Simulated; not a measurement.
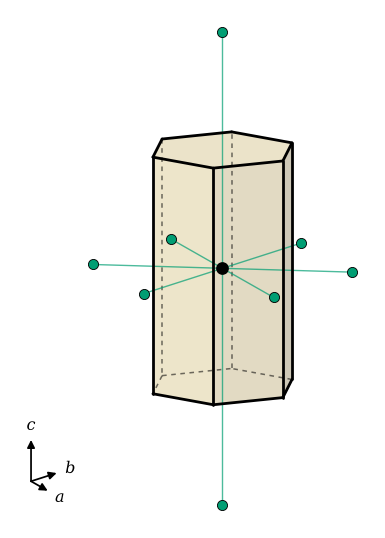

The Wigner–Seitz cell of the crystal's lattice, with lines to the lattice points that define its faces. Crystal: BRh, the input geometry of an electronic-structure calculation (not necessarily at equilibrium). The drawing is computed from the coordinates (standard cell, symmetry found to 0.002 Å).

a = 2.982 Å, b = 2.982 Å, c = 5.556 Å, α = 90.00°, β = 90.00°, γ = 120.00°; lattice centring P.

### Which of Fedorov's five parallelohedra is it?

A hexagonal prism: 8 faces (6 with 4 edges, 2 with 6 edges), 18 edges, 12 vertices. Its volume is that of the primitive cell, 42.8 Å³.

### Which lattice vectors do the faces bisect?

```csv
example,length (Å),faces,edges of each,area (Å²)
a + b,2.98,6,4,9.6
c,5.56,2,6,7.7
```

Timing: the run behind this (4 atoms in its input) took 94 s of wall time on one thread (processor not recorded). The program was a development build.
